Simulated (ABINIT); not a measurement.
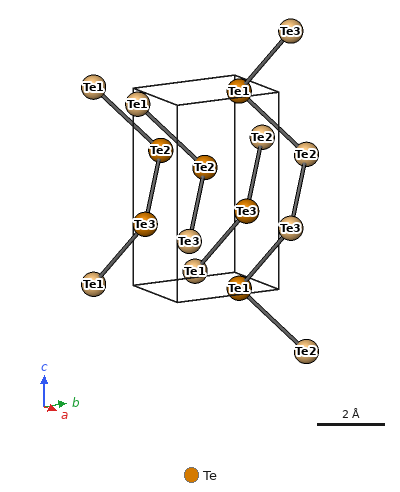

The structure as given in the input (ball-and-stick view of the cell of the calculation, seen slightly off an axis; neighbours outside the cell are drawn fainter; atoms are numbered from 1 in the order of the input). An atom can appear more than once, as a periodic image. Near neighbours in the periodic cell (some may lie outside the picture): Te has 2 Te at 2.91 Å.

Run report: Te, phonon calculation (part 1 of 4)

The run: phonon calculation of Te (P3₁21, 3 atoms in the cell). Method and program: Kohn-Sham DFT of a periodic cell, PBE, spin-orbit coupling, JTH PAW PBE v2.0, no spin polarisation (ABINIT 10.8.3).

The structure derives from an entry of the Crystallography Open Database.

Output:
```
.Version 10.8.3 of ABINIT
 DATASET    1 : space group P3_1 2 1 (#152); Bravais hP (primitive hexag.)
================================================================================
 Values of the parameters that define the memory need for DATASET  1.
     intxc =       0    ionmov =       0      iscf =      17    lmnmax =       8
     lnmax =       4     mgfft =      40  mpssoang =       2    mqgrid =    3001
     natom =       3  nloc_mem =       2    nspden =       1   nspinor =       2
    nsppol =       1      nsym =       6    n1xccc =       1    ntypat =       1
    occopt =       1   xclevel =       2
       mpw =        2005          nfft =       36000          nkpt =          28
Pmy_natom=         1
 PAW method is used; the additional fine FFT grid is defined by:
   mgfftf=        60    nfftf =    121500
================================================================================
================================================================================

 DATASET    2 : space group P3_1 2 1 (#152); Bravais hP (primitive hexag.)
================================================================================
 Values of the parameters that define the memory need for DATASET  2 (RF).
     intxc =       0      iscf =      -3    lmnmax =       8     lnmax =       4
     mgfft =      40  mpssoang =       2    mqgrid =    3001     natom =       3
  nloc_mem =       2    nspden =       1   nspinor =       2    nsppol =       1
      nsym =       6    n1xccc =       1    ntypat =       1    occopt =       1
   xclevel =       2
      nfft =       36000          nkpt =         144
Pmy_natom=         1
================================================================================
================================================================================

 DATASET    3 : space group P3_1 2 1 (#152); Bravais hP (primitive hexag.)
================================================================================
 Values of the parameters that define the memory need for DATASET  3 (RF).
     intxc =       0      iscf =       7    lmnmax =       8     lnmax =       4
     mgfft =      40  mpssoang =       2    mqgrid =    3001     natom =       3
  nloc_mem =       2    nspden =       1   nspinor =       2    nsppol =       1
      nsym =       6    n1xccc =       1    ntypat =       1    occopt =       1
   xclevel =       2
      nfft =       36000          nkpt =         144
Pmy_natom=         1
================================================================================
================================================================================

--------------------------------------------------------------------------------
------------- Echo of variables that govern the present computation ------------
--------------------------------------------------------------------------------
 -outvars: echo values of preprocessed input variables --------
            acell      1.0000000000E+00  1.0000000000E+00  1.0000000000E+00 Bohr
              amu      1.27600000E+02
          chkprim           0
      chksymtnons           0
           diemac      6.00000000E+00
             ecut      1.50000000E+01 Hartree
           ecutsm      5.00000000E-01 Hartree
           getddk1          0
           getddk2          0
           getddk3          2
           getwfk1          0
           getwfk2          1
           getwfk3          1
             iscf1         17
             iscf2         -3
             iscf3          7
              ixc          11
           jdtset        1    2    3
                       outvar_i_n : Printing only first  50 k-points.
           kptopt1          4
           kptopt2          3
           kptopt3          3
         kptrlatt        6    0    0      0    6    0      0    0    4
          kptrlen      4.52500744E+01
            natom           3
            nband1         18
            nband2         18
            nband3         18
           ndtset           3
            ngfft          30      30      40
          ngfftdg          45      45      60
             nkpt1         28
             nkpt2        144
             nkpt3        144
             nqpt1          0
             nqpt2          1
             nqpt3          1
          nspinor           2
            nstep          80
             nsym           6
           ntypat           1
        optdriver1          0
        optdriver2          1
        optdriver3          1
        pawcpxocc           2
        pawecutdg      3.00000000E+01 Hartree
        pawspnorb           1
         pawxcdev           0
           prtden           0
        prtebands           0
           prteig           0
            prtwf1          1
            prtwf2          1
            prtwf3          0
           rfelfd1          0
           rfelfd2          2
           rfelfd3          3
           rfphon1          0
           rfphon2          0
           rfphon3          1
            rprim      8.5071180641E+00  0.0000000000E+00  0.0000000000E+00
                      -4.2535590415E+00  7.3673803589E+00  0.0000000000E+00
                       0.0000000000E+00  0.0000000000E+00  1.1312518598E+01
           shiftk      0.00000000E+00  0.00000000E+00  5.00000000E-01
          spgroup         152
           tolsym      1.00000000E-06
           tolvrs1     1.00000000E-11
           tolvrs2     0.00000000E+00
           tolvrs3     1.00000000E-08
           tolwfr1     1.00000000E-15
           tolwfr2     1.00000000E-18
           tolwfr3     0.00000000E+00
            typat      1  1  1
           useylm           1
                       outvars : Printing only first  50 k-points.
           xangst      1.6390670745E+00  2.8389474572E+00  0.0000000000E+00
                      -6.1181942672E-01  1.0597023301E+00  3.9908846906E+00
                       1.2236388507E+00  0.0000000000E+00  1.9954423453E+00
            xcart      3.0973878727E+00  5.3648331800E+00  0.0000000000E+00
                      -1.1561711550E+00  2.0025471789E+00  7.5416790653E+00
                       2.3123423049E+00  0.0000000000E+00  3.7708395327E+00
             xred      7.2818735000E-01  7.2818735000E-01  0.0000000000E+00
                      -3.0525214729E-18  2.7181265000E-01  6.6666666667E-01
                       2.7181265000E-01  0.0000000000E+00  3.3333333333E-01
            znucl       52.00000

================================================================================

 chkinp: Checking input parameters for consistency, jdtset=   1.

 chkinp: Checking input parameters for consistency, jdtset=   2.

 chkinp: Checking input parameters for consistency, jdtset=   3.

================================================================================
== DATASET  1 ==================================================================

--- !DatasetInfo
iteration_state: {dtset: 1, }
dimensions: {natom: 3, nkpt: 28, mband: 18, nsppol: 1, nspinor: 2, nspden: 1, mpw: 2005, }
cutoff_energies: {ecut:  15.0, pawecutdg:  30.0, }
electrons: {nelect:   1.80000000E+01, charge:   0.00000000E+00, occopt:   1.00000000E+00, tsmear:   1.00000000E-02, }
meta: {optdriver: 0, ionmov: 0, optcell: 0, iscf: 17, paral_kgb: 0, }
...

 Exchange-correlation functional for the present dataset will be:
  GGA: Perdew-Burke-Ernzerhof functional - ixc=11
  J.P.Perdew, K.Burke, M.Ernzerhof, PRL 77, 3865 (1996)

 Real(R)+Recip(G) space primitive vectors, cartesian coordinates (Bohr,Bohr^-1):
 R(1)=  8.5071181  0.0000000  0.0000000  G(1)=  0.1175486  0.0678667  0.0000000
 R(2)= -4.2535590  7.3673804  0.0000000  G(2)=  0.0000000  0.1357335  0.0000000
 R(3)=  0.0000000  0.0000000 11.3125186  G(3)=  0.0000000  0.0000000  0.0883976
 Unit cell volume ucvol=  7.0901408E+02 bohr^3
 Angles (23,13,12)=  9.00000000E+01  9.00000000E+01  1.20000000E+02 degrees

 Coarse grid specifications (used for wave-functions):

 getcut: wavevector=  0.0000  0.0000  0.0000  ngfft=  30  30  40
         ecut(hartree)=     15.000   => boxcut(ratio)=   2.02418

 Fine grid specifications (used for densities):

 getcut: wavevector=  0.0000  0.0000  0.0000  ngfft=  45  45  60
         ecut(hartree)=     30.000   => boxcut(ratio)=   2.09771

--- Pseudopotential description ------------------------------------------------
- pspini: atom type   1  psp file is ./Te.GGA_PBE-JTH.xml
 Pseudopotential format is: paw10
 basis_size (lnmax)=  4 (lmn_size=  8), orbitals=   0   0   1   1
 Spheres core radius: rc_sph= 2.31107438
 Shapefunction is SIN type: shapef(r)=[sin(pi*r/rshp)/(pi*r/rshp)]**2
 Radius for shape functions =  2.10488624
 Compensation charge density is not taken into account in XC energy/potential

   5.94888140E+03                                ecore*ucvol(ha*bohr**3)
--------------------------------------------------------------------------------

================================================================================

--- !BeginCycle
iteration_state: {dtset: 1, }
solver: {iscf: 17, nstep: 80, nline: 4, wfoptalg: 10, }
tolerances: {tolwfr: 1.00E-15, tolvrs: 1.00E-11, }
...

     iter   Etot(hartree)      deltaE(h)  residm     nres2
 ETOT  1  -24.879515334063    -2.488E+01 4.357E-02 3.188E-01
 ETOT  2  -24.976710530328    -9.720E-02 4.374E-03 1.828E-01
 ETOT  3  -24.977172910200    -4.624E-04 3.458E-04 5.507E-02
 ETOT  4  -24.977070633061     1.023E-04 2.896E-04 7.413E-04
 ETOT  5  -24.977090818250    -2.019E-05 2.773E-05 2.609E-05
 ETOT  6  -24.977095354254    -4.536E-06 2.247E-05 1.177E-05
 ETOT  7  -24.977096476453    -1.122E-06 2.366E-06 7.057E-07
 ETOT  8  -24.977096770280    -2.938E-07 1.763E-06 8.385E-08
 ETOT  9  -24.977096850172    -7.989E-08 1.976E-07 3.504E-08
 ETOT 10  -24.977096872018    -2.185E-08 1.401E-07 3.585E-09
 ETOT 11  -24.977096878242    -6.224E-09 1.618E-08 4.521E-10
 ETOT 12  -24.977096880025    -1.783E-09 1.123E-08 1.295E-10
 ETOT 13  -24.977096880541    -5.154E-10 1.317E-09 5.307E-11
 ETOT 14  -24.977096880690    -1.494E-10 8.997E-10 8.598E-12
 ETOT 15  -24.977096880734    -4.360E-11 1.072E-10 3.048E-12
 ETOT 16  -24.977096880747    -1.310E-11 7.259E-11 2.697E-13
 ETOT 17  -24.977096880751    -3.944E-12 8.749E-12 3.705E-13
 ETOT 18  -24.977096880752    -1.332E-12 5.885E-12 2.343E-14
 ETOT 19  -24.977096880752    -2.593E-13 8.582E-13 1.786E-14
 ETOT 20  -24.977096880752     2.593E-13 4.817E-13 3.066E-14
 ETOT 21  -24.977096880752    -1.457E-13 8.841E-14 8.977E-14
 ETOT 22  -24.977096880752     6.040E-14 4.104E-14 7.032E-15
 ETOT 23  -24.977096880752    -1.812E-13 8.764E-15 2.784E-15
 ETOT 24  -24.977096880753    -7.105E-14 4.106E-15 1.491E-15
 ETOT 25  -24.977096880752     4.832E-13 9.680E-16 5.106E-16

 At SCF step   25  max residual=  9.68E-16 < tolwfr=  1.00E-15 AND nres2   =  5.11E-16 < tolvrs=  1.00E-11 =>converged.

 Cartesian components of stress tensor (hartree/bohr^3)
  sigma(1 1)=  1.82492436E-06  sigma(3 2)=  0.00000000E+00
  sigma(2 2)=  1.82491666E-06  sigma(3 1)=  0.00000000E+00
  sigma(3 3)=  6.37885653E-07  sigma(2 1)=  1.51813805E-11

--- !ResultsGS
iteration_state: {dtset: 1, }
comment   : Summary of ground state results
lattice_vectors:
- [  8.5071181,   0.0000000,   0.0000000, ]
- [ -4.2535590,   7.3673804,   0.0000000, ]
- [  0.0000000,   0.0000000,  11.3125186, ]
lattice_lengths: [   8.50712,    8.50712,   11.31252, ]
lattice_angles: [ 90.000,  90.000, 120.000, ] # degrees, (23, 13, 12)
lattice_volume:   7.0901408E+02
convergence: {deltae:  4.832E-13, res2:  5.106E-16, residm:  9.680E-16, diffor: null, }
etotal    :  -2.49770969E+01
entropy   :   0.00000000E+00
fermie    :  -2.60276737E-01
cartesian_stress_tensor: # hartree/bohr^3
- [  1.82492436E-06,   1.51813805E-11,   0.00000000E+00, ]
- [  1.51813805E-11,   1.82491666E-06,   0.00000000E+00, ]
- [  0.00000000E+00,   0.00000000E+00,   6.37885653E-07, ]
pressure_GPa:  -4.2050E-02
xred      :
- [  7.2819E-01,   7.2819E-01,   0.0000E+00, Te]
- [ -3.0525E-18,   2.7181E-01,   6.6667E-01, Te]
- [  2.7181E-01,   0.0000E+00,   3.3333E-01, Te]
cartesian_forces: # hartree/bohr
- [ -3.47384680E-04,  -6.01687915E-04,  -0.00000000E+00, ]
- [ -3.47384680E-04,   6.01687914E-04,  -0.00000000E+00, ]
- [  6.94769359E-04,   8.91167603E-13,  -0.00000000E+00, ]
force_length_stats: {min:   6.94769359E-04, max:   6.94769359E-04, mean:   6.94769359E-04, }
...

 Integrated electronic density in atomic spheres:
 ------------------------------------------------
 Atom  Sphere_radius  Integrated_density
    1        2.31107          3.03736584
    2        2.31107          3.03736584
    3        2.31107          3.03736584

================================================================================

 ----iterations are completed or convergence reached----

 Mean square residual over all n,k,spin=   57.665E-17; max=  96.799E-17
 reduced coordinates (array xred) for    3 atoms
       0.728187350000      0.728187350000      0.000000000000
      -0.000000000000      0.271812650000      0.666666666667
       0.271812650000      0.000000000000      0.333333333333
 rms dE/dt=  3.4124E-03; max dE/dt=  2.9552E-03; dE/dt below (all hartree)
    1       0.002955242483      0.002955242483      0.000000000000
    2       0.002955242483     -0.005910484966      0.000000000000
    3      -0.005910484966      0.002955242483      0.000000000000

 cartesian coordinates (angstrom) at end:
    1      1.63906707446708     2.83894745722071     0.00000000000000
    2     -0.61181942671517     1.05970233011865     3.99088469061117
    3      1.22363885071182     0.00000000000000     1.99544234530559

 cartesian forces (hartree/bohr) at end:
    1     -0.00034738467961    -0.00060168791511    -0.00000000000000
    2     -0.00034738467961     0.00060168791422    -0.00000000000000
    3      0.00069476935923     0.00000000000089    -0.00000000000000
 frms,max,avg= 4.0112528E-04 6.9476936E-04   0.000E+00  0.000E+00  0.000E+00 h/b

 cartesian forces (eV/Angstrom) at end:
    1     -0.01786323844747    -0.03094003659159    -0.00000000000000
    2     -0.01786323844747     0.03094003654577    -0.00000000000000
    3      0.03572647689495     0.00000000004583    -0.00000000000000
 frms,max,avg= 2.0626691E-02 3.5726477E-02   0.000E+00  0.000E+00  0.000E+00 e/A
 length scales=  1.000000000000  1.000000000000  1.000000000000 bohr
              =  0.529177210544  0.529177210544  0.529177210544 angstroms
 Fermi (or HOMO) energy (hartree) =  -0.26028   Average Vxc (hartree)=  -0.33083
 Eigenvalues (hartree) for nkpt=  28  k points:
 kpt#   1, nband= 18, wtk=  0.01389, kpt=  0.0000  0.0000  0.1250 (reduced coord)
  -0.74721   -0.74719   -0.65851   -0.65845   -0.60980   -0.60978   -0.37731   -0.37567
  -0.36705   -0.35873   -0.35732   -0.34264   -0.32019   -0.31502   -0.31210   -0.31167
  -0.28983   -0.28679
 prteigrs : prtvol=0 or 1, do not print more k-points.

--- !EnergyTerms
iteration_state     : {dtset: 1, }
comment             : Components of total free energy in Hartree
kinetic             :  7.25448403241161E+00
hartree             :  1.65308264526102E+00
xc                  : -1.21863792887609E+01
Ewald energy        : -2.45683678552760E+01
psp_core            :  8.39035724631463E+00
local_psp           : -1.61677579958203E+00
PAW spherical_terms : -3.90349785572608E+00
total_energy        : -2.49770968753577E+01
total_energy_eV     : -6.79661430378644E+02
...

--- !EnergyTermsDC
iteration_state     : {dtset: 1, }
comment             : '"Double-counting" decomposition of free energy'
band_energy         : -8.31963397331098E+00
Ewald energy        : -2.45683678552760E+01
psp_core            :  8.39035724631463E+00
xc_dc               : -4.82773199871291E+00
PAW spherical_terms :  4.34827970023317E+00
total_energy_dc     : -2.49770968807521E+01
total_energy_dc_eV  : -6.79661430525432E+02
...

--- !EnergyTermsWithPAWCore
iteration_state     : {dtset: 1, }
comment             : 'Components of total free energy, including PAW core contributions'
Total energy        : -2.03838041318946E+04
Total energy DC     : -2.03838041319000E+04
Total energy (eV)   : -5.54671567395407E+05
Total energy DC (eV): -5.54671567395554E+05
...

 Cartesian components of stress tensor (hartree/bohr^3)
  sigma(1 1)=  1.82492436E-06  sigma(3 2)=  0.00000000E+00
  sigma(2 2)=  1.82491666E-06  sigma(3 1)=  0.00000000E+00
  sigma(3 3)=  6.37885653E-07  sigma(2 1)=  1.51813805E-11

-Cartesian components of stress tensor (GPa)         [Pressure= -4.2050E-02 GPa]
- sigma(1 1)=  5.36911282E-02  sigma(3 2)=  0.00000000E+00
- sigma(2 2)=  5.36909017E-02  sigma(3 1)=  0.00000000E+00
- sigma(3 3)=  1.87672439E-02  sigma(2 1)=  4.46651635E-07

================================================================================
== DATASET  2 ==================================================================

--- !DatasetInfo
iteration_state: {dtset: 2, }
dimensions: {natom: 3, nkpt: 144, mband: 18, nsppol: 1, nspinor: 2, nspden: 1, mpw: 2005, }
cutoff_energies: {ecut:  15.0, pawecutdg:  30.0, }
electrons: {nelect:   1.80000000E+01, charge:   0.00000000E+00, occopt:   1.00000000E+00, tsmear:   1.00000000E-02, }
meta: {optdriver: 1, rfelfd: 2, }
...

 mkfilename : getwfk/=0, take file _WFK from output of DATASET   1.
```
